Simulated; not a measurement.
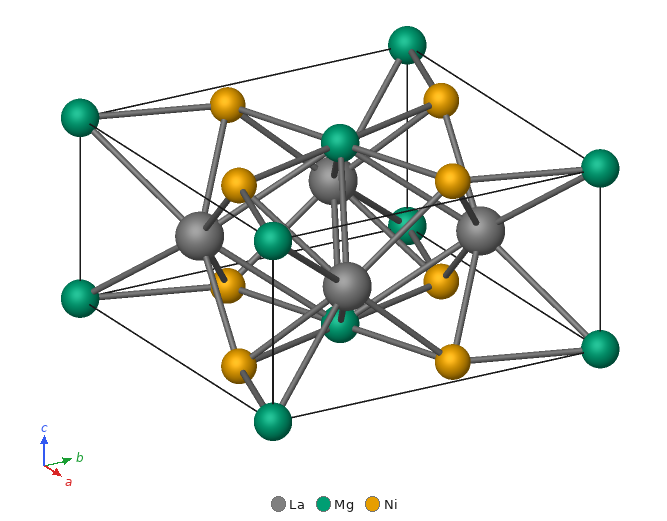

Shown here is a ball-and-stick view of the crystal, taken from a general direction. The outline marks the conventional unit cell. Cell: a = 7.627 Å, b = 7.627 Å, c = 3.918 Å, α = 90.00°, β = 90.00°, γ = 90.00°.

Give a description of the structure.

- Formula: La2MgNi2.
- The space group is P4/mbm (No. 127); the lattice is primitive tetragonal.
- One cell contains 4 La, 2 Mg, 4 Ni, 10 atoms in all.
- Neighbours within bonding distance: La 10, Mg 12 and Ni 9.

The initial geometry was a structure listed in the Materials Project. Earlier steps of the study, as a rule a relaxation of our own, may have changed the cell and positions, so they can lie some per cent off the listed ones. The program was used for an electronic-structure calculation on it.

Cost: the PBE single point behind this (10 atoms in its input) took 28 s (wall time) on 8 threads of Arm Neoverse V1, with a peak memory of 1.5 GiB. The host was shared, and the program was a development build.
